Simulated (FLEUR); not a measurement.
## Energy of BiTe along an even scaling of the cell

System: BiTe (Fm-3m, 2 atoms in the cell).
Method: Kohn-Sham DFT of a periodic cell, LDA, all-electron, no spin polarisation (FLEUR MaX-R8.1 (later development tree)).

The 5 runs differ only in the geometry, by an even scaling of the cell at fixed fractional positions. The structure derives from an entry of the Crystallography Open Database.

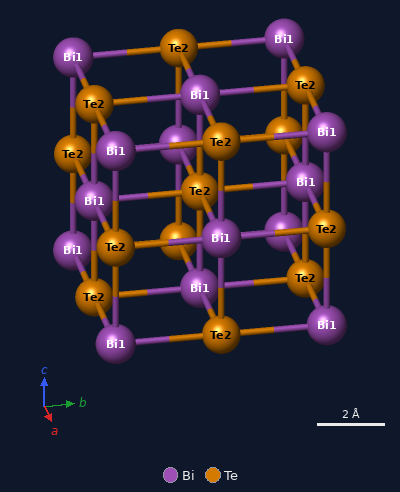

Figure 1. The structure of run 3 (ball-and-stick view of the cell 4 times as large as that of the calculation, set on its symmetry axes, seen at an oblique angle; atoms are numbered from 1 in the order of the input). An atom can appear more than once, as a periodic image.

**Input of run 3**
```
<?xml version="1.0" encoding="UTF-8" standalone="no"?>
<fleurInput fleurInputVersion="0.39">
   <comment>
      BiTe                                                                                                
   </comment>
   <calculationSetup>
      <cutoffs Kmax="4.1" Gmax="12.7" GmaxXC="12.7" numbands="0"/>
      <scfLoop itmax="60" minDistance="0.00001" maxIterBroyd="15" imix="Anderson" alpha="0.05" precondParam="0.0" spinf="2.0" sdNocoIR="T"/>
      <coreElectrons ctail="T" frcor="F" kcrel="0" coretail_lmax="0"/>
      <xcFunctional name="vwn" relativisticCorrections="F"/>
      <magnetism jspins="1"/>
      <soc l_soc="F" theta="0.0" phi="0.0" spav="F"/>
      <expertModes spex="0" secvar="F"/>
      <geometryOptimization l_f="F" forcealpha="1.0" forcemix="BFGS" epsdisp="0.00001" epsforce="0.00001"/>
      <ldaU l_linMix="F" mixParam="0.05" spinf="1.0"/>
   </calculationSetup>
   <cell>
      <bzIntegration valenceElectrons="43.0" mode="hist" fermiSmearingEnergy="0.00183747">
         <kPointListSelection listName="default-1"/>
         <!-- k-points included here -->
         <xi:include xmlns:xi="http://www.w3.org/2001/XInclude" href="kpts.xml"> </xi:include>
      </bzIntegration>
      <!-- symmetry operations included here -->
      <xi:include xmlns:xi="http://www.w3.org/2001/XInclude" href="sym.xml"> </xi:include>
      <bulkLattice scale="1.0">
         <bravaisMatrix>
            <row-1>    0.0000000000000000     6.1132640130809994     6.1132640130809994</row-1>
            <row-2>    6.1132640130809994     0.0000000000000000     6.1132640130809994</row-2>
            <row-3>    6.1132640130809994     6.1132640130809994     0.0000000000000000</row-3>
         </bravaisMatrix>
      </bulkLattice>
   </cell>
   <atomSpecies>
      <species name="Bismuth (Bi)" element="Bi" atomicNumber="83">
         <mtSphere radius="2.66" gridPoints="879" logIncrement="0.015"/>
         <atomicCutoffs lmax="10" lnonsphr="10"/>
         <electronConfig flipSpins="F">
            <coreConfig>(1s1/2) (2s1/2) (2p1/2) (2p3/2) (3s1/2) (3p1/2) (3p3/2) (4s1/2) (3d3/2) (3d5/2) (4p1/2) (4p3/2) (5s1/2) (4d3/2) (4d5/2) (4f5/2) (4f7/2)</coreConfig>
            <valenceConfig>(5p1/2) (5p3/2) (6s1/2) (5d3/2) (5d5/2) (6p1/2) (6p3/2)</valenceConfig>
            <stateOccupation state="(6p1/2)" spinUp="0.500000" spinDown="0.500000"/>
            <stateOccupation state="(6p3/2)" spinUp="1.000000" spinDown="1.000000"/>
         </electronConfig>
         <energyParameters s="6" p="6" d="5" f="5"/>
         <lo type="SCLO" l="1" n="5" eDeriv="0"/>
         <lo type="SCLO" l="1" n="5" eDeriv="1"/>
         <lo type="SCLO" l="0" n="6" eDeriv="2"/>
         <lo type="SCLO" l="2" n="5" eDeriv="2"/>
         <lo type="SCLO" l="3" n="5" eDeriv="2"/>
      </species>
      <species name="Tellurium (Te)" element="Te" atomicNumber="52">
         <mtSphere radius="2.66" gridPoints="879" logIncrement="0.015"/>
         <atomicCutoffs lmax="10" lnonsphr="10"/>
         <electronConfig flipSpins="F">
            <coreConfig>(1s1/2) (2s1/2) (2p1/2) (2p3/2) (3s1/2) (3p1/2) (3p3/2) (4s1/2) (3d3/2) (3d5/2)</coreConfig>
            <valenceConfig>(4p1/2) (4p3/2) (5s1/2) (4d3/2) (4d5/2) (5p1/2) (5p3/2)</valenceConfig>
            <stateOccupation state="(5p1/2)" spinUp="0.666667" spinDown="0.666667"/>
            <stateOccupation state="(5p3/2)" spinUp="1.333333" spinDown="1.333333"/>
         </electronConfig>
         <energyParameters s="5" p="5" d="5" f="4"/>
         <lo type="SCLO" l="1" n="4" eDeriv="0"/>
         <lo type="SCLO" l="1" n="4" eDeriv="1"/>
         <lo type="SCLO" l="2" n="4" eDeriv="0"/>
         <lo type="SCLO" l="2" n="4" eDeriv="1"/>
         <lo type="SCLO" l="0" n="5" eDeriv="2"/>
         <lo type="SCLO" l="3" n="4" eDeriv="2"/>
      </species>
   </atomSpecies>
   <atomGroups>
      <atomGroup species="Bismuth (Bi)">
         <relPos label="                   1">.0000000000 .0000000000 .0000000000</relPos>
         <force calculate="T" relaxXYZ="TTT"/>
      </atomGroup>
      <atomGroup species="Tellurium (Te)">
         <relPos label="                   2">1.000/2.000 1.000/2.000 1.000/2.000</relPos>
         <force calculate="T" relaxXYZ="TTT"/>
      </atomGroup>
   </atomGroups>
   <output dos="F" band="F" slice="F">
      <checks vchk="F" cdinf="F"/>
      <bandDOS minEnergy="-.5*Htr" maxEnergy="0.5*Htr" sigma="0.015" storeEVData="T"/>
      <vacuumDOS vacdos="F" integ="F" star="F" nstars="0" locx1="0.0" locy1="0.0" locx2="0.0" locy2="0.0" nstm="0" tworkf="0.0"/>
      <unfoldingBand unfoldBand="F" supercellX="1" supercellY="1" supercellZ="1"/>
      <plotting iplot="0" polar="F">
         <plot TwoD="T" vec1="  1.0  0.0  0.0" vec2="  0.0  1.0  0.0" vec3="  0.0  0.0  1.0" zero="  0.0  0.0  0.0" file="plot"/>
      </plotting>
      <chargeDensitySlicing numkpt="0" minEigenval="0.0" maxEigenval="0.0" nnne="0" pallst="F"/>
      <specialOutput eonly="F"/>
      <moessbauerParams electricFieldGradient="T" isomerShift="T" coreHyperfine="T" valenceHyperfine="T"/>
      <magneticCircularDichroism mcd="F" energyLo="-10.0" energyUp="0.0"/>
   </output>
  <!-- We include the file relax.xml here to enable relaxations (see documentation) -->
  <xi:include xmlns:xi="http://www.w3.org/2001/XInclude" href="relax.xml"> <xi:fallback/> </xi:include>
</fleurInput>
```

Run 2 has the same physical settings and fractional positions; its lattice vectors (Å) are:
```
   0.000000    3.191278    3.191278
   3.191278    0.000000    3.191278
   3.191278    3.191278    0.000000
```

**Results, with one run withheld**

```tsv
run	volume per atom (Å³)	free energy per atom, from the lowest run given (meV)
1	31.824	0.00
2	32.501	?
3	33.855	14.70
4	35.209	44.06
5	35.886	63.34
```

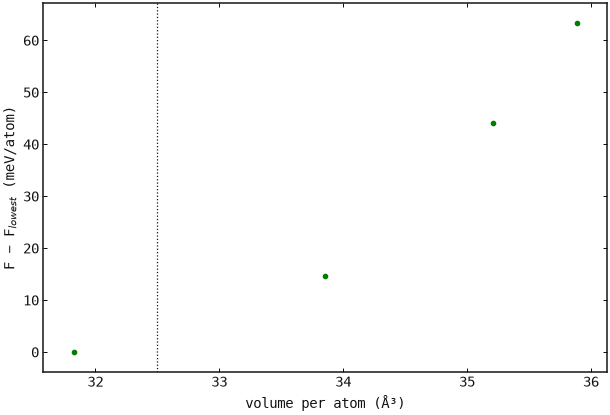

Figure 2. Free energy per atom of the runs given; the dotted line marks run 2.

Fit the runs given and predict run 2.

A quadratic polynomial in V^(−2/3) (the Birch–Murnaghan form), fitted to the 4 runs given, misses them by at most 0.05 meV per atom. With x = V^(−2/3) − 0.09503 Å⁻², it reads F = 19.667 − 10083 x + 1.2659e+06 x² (meV per atom). At run 2 it gives 0.44 meV per atom, and the run itself gives 0.37. The fit has its minimum at 32.097 Å³ per atom, where V d²F/dV² gives 55.1 GPa: the bulk modulus at this level, since symmetry fixes the shape and the positions.

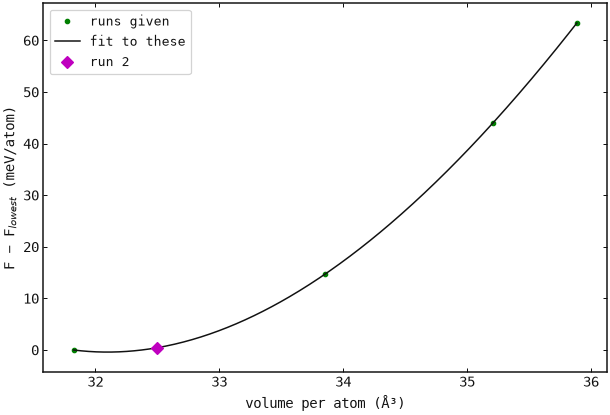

Figure 3. The fit and the withheld run.

**Output (run 2)**
```
Welcome to FLEUR        (www.flapw.de)
      MaX-Release 8.1          (www.max-centre.eu)

 ========== k-point set info ==========
 Selected k-point list: default-1
 k-point list type: mesh
 7 x 7 x 7
 Number of k points: 20

 ------------Calculation Setup---------------------------
 Number of MPI-tasks      :            1
 Number of PE/node        :            1
 Number of OMP-threads    :            1
 Most efficient MPI parallelization for:
           1           2           4           5          10          20
 Additional eigenvalue parallelization possible
 Number of basis functions:          615
 Approximate size of matrices (H+S) per k-point:         0.006 GB
 --------------------------------------------------------

 Iteration:     1   Distance:       9.23409453 me/bohr^3

 Iteration:     2   Distance:       8.68008237 me/bohr^3

 Iteration:     3   Distance:       2.98914631 me/bohr^3

 Iteration:     4   Distance:       0.74490294 me/bohr^3

 Iteration:     5   Distance:       0.61893759 me/bohr^3

 Iteration:     6   Distance:       0.08720008 me/bohr^3

 Iteration:     7   Distance:       0.03337229 me/bohr^3

 Iteration:     8   Distance:       0.02834897 me/bohr^3

 Iteration:     9   Distance:       0.00164912 me/bohr^3

 Iteration:    10   Distance:       0.00143897 me/bohr^3

 Iteration:    11   Distance:       0.00022338 me/bohr^3

 Iteration:    12   Distance:       0.00006727 me/bohr^3

 Iteration:    13   Distance:       0.00001053 me/bohr^3

 Iteration:    14   Distance:       0.00000523 me/bohr^3

 ********************************************************************
 Run finished successfully
 Stop message:
   all done
 ********************************************************************
```

Notes: Spin–orbit coupling is left out, which matters for Bi.

Wall-clock times with 2 atoms in the input: LDA equation of state (4 runs), 25 to 29 s each; LDA band structure, 35 s. They ran on one thread of Intel Xeon 6975P-C (Granite Rapids). Launch command of the longest: `inpgen -f crystal.txt -profile fastHighL; fleur_MPI; fleur_MPI (bands)`. Each time covers all that its run computed. The hosts were shared, so the times are rough.
